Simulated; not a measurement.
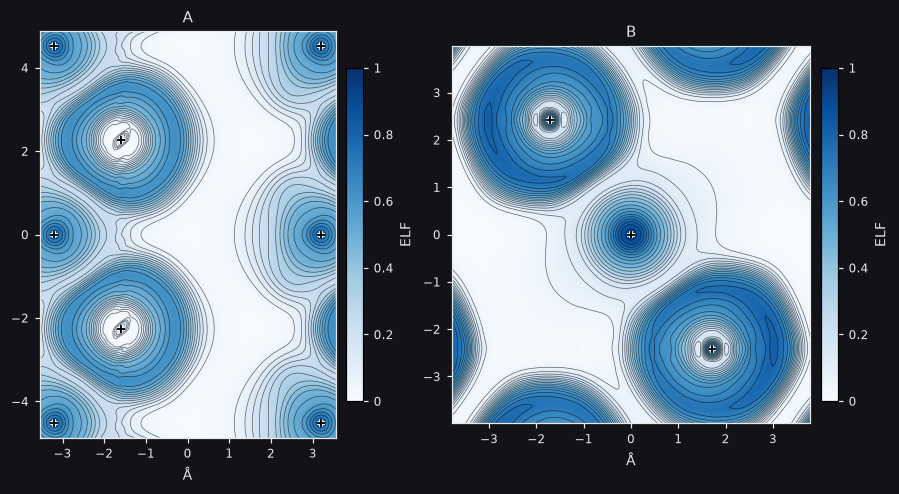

The electron localisation function of 2 systems, each on a plane through atoms (crosses mark nuclei in the plane).

Computed with DFT, r2SCAN, plane waves, PAW.

System 1: CdI2, the (110) plane of the conventional cell. Space group P-1; started from the measured structure prototype, which need not be the ambient phase; changed on purpose from its base cell (shear xy strain +2.6%).

System 2: HgTe, the (110) plane of the conventional cell. Space group F-43m; started from the measured structure prototype, which need not be the ambient phase; changed on purpose from its base cell (hydrostatic strain -2.8%); computed pressure about 4 GPa in this cell.

```xyz
8
Lattice="6.3955 0.0000 0.0000 0.0000 0.0000 -6.3955 0.0000 6.3955 0.0000" Properties=species:S:1:pos:R:3 pbc="T T T"
Hg    3.1978    0.0000   -3.1978
Hg    0.0000    3.1978   -3.1978
Hg    0.0000    0.0000    0.0000
Hg    3.1978    3.1978    0.0000
Te    1.5989    1.5989   -4.7966
Te    4.7966    4.7966   -4.7966
Te    4.7966    1.5989   -1.5989
Te    1.5989    4.7966   -1.5989
```

**Match each panel to its system.**

Panel A is system 2, HgTe: the plane holds Hg and Te. Hg–Te (2.77 Å): the ELF is about 0.45 at the midpoint and 0.25 at its lowest between the atoms. Panel B is system 1, CdI2: the plane holds Cd and I. Cd–I (2.97 Å): the ELF is about 0.45 at the midpoint and 0.15 at its lowest between the atoms.

Of two timed runs behind this (r2SCAN single point; inputs of 2 to 3 atoms), the shorter needed 2.2 s of wall time and the longer 29 s, on 4 threads of Arm Neoverse V2 or Intel Xeon Platinum 8259CL (Skylake/Cascade Lake). Launch command: `dft run input.yaml --threads 4 --pin off --max-ram 5529MiB --backend cpu --events-out ev --progress --plain --runs-dir out`. The hosts were shared, and the program was a development build.
